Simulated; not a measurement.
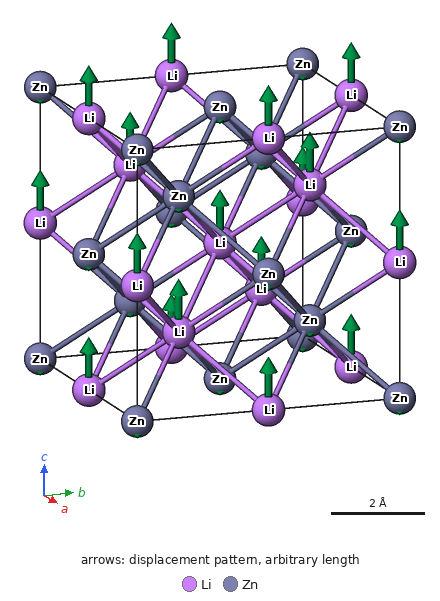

One vibrational mode of solid LiZn at the zone centre. The green arrows give the relative displacements of the atoms. A ball-and-stick model of the conventional cell (4 times the calculation's cell), seen slightly off an axis. Lengths and directions refer to the drawn axes.

The calculation used DFT PBEsol, scalar-relativistic, plane waves, PAW.

The input:
```yaml
crystal:
  lattice:
    - [0.0, 3.0295255583, 3.0295255583]
    - [3.0295255583, 0.0, 3.0295255583]
    - [3.0295255583, 3.0295255583, 0.0]
  atoms:
    - { symbol: Li, position: [0.5, 0.5, 0.5] }
    - { symbol: Li, position: [0.75, 0.75, 0.75] }
    - { symbol: Zn, position: [0.0, 0.0, 0.0] }
    - { symbol: Zn, position: [0.25, 0.25, 0.25] }
basis:
  ecutwfc: 420
kpoints:
  mp_grid: { grid: [12, 12, 12] }
hamiltonian:
  xc: pbesol
scf:
  occupations: { method: fermi_dirac, width: 0.15 }
output:
  eigenvalues: true
phonons:
  method: dfpt
  eigenvectors: true
```

Launched with:
```bash
dft run input.yaml --threads 1 --pin off --max-ram 3072MiB --backend cpu --events-out ev --progress --plain --runs-dir out
```

The frequencies depend somewhat on the k-mesh and the smearing.

Q: What mode is this, and where does it lie in the spectrum?

A: This is the T₁u mode (triply degenerate; one member of the set is drawn) at 8.49 THz, optical level 2 of 3, counted from below, infrared-active by symmetry. The Li sublattice moves against the Zn sublattice, along c; the kinetic energy is shared as Li 90 %, Zn 10 %. In this calculation the crystal has no gap, so free carriers would screen its infrared response.

Timing: a run of the PBEsol phonon calculation behind this took 63 s of wall time on one thread of Arm Neoverse V1, with a peak memory of 0.87 GiB. The host was shared with other jobs. The program was a development build.
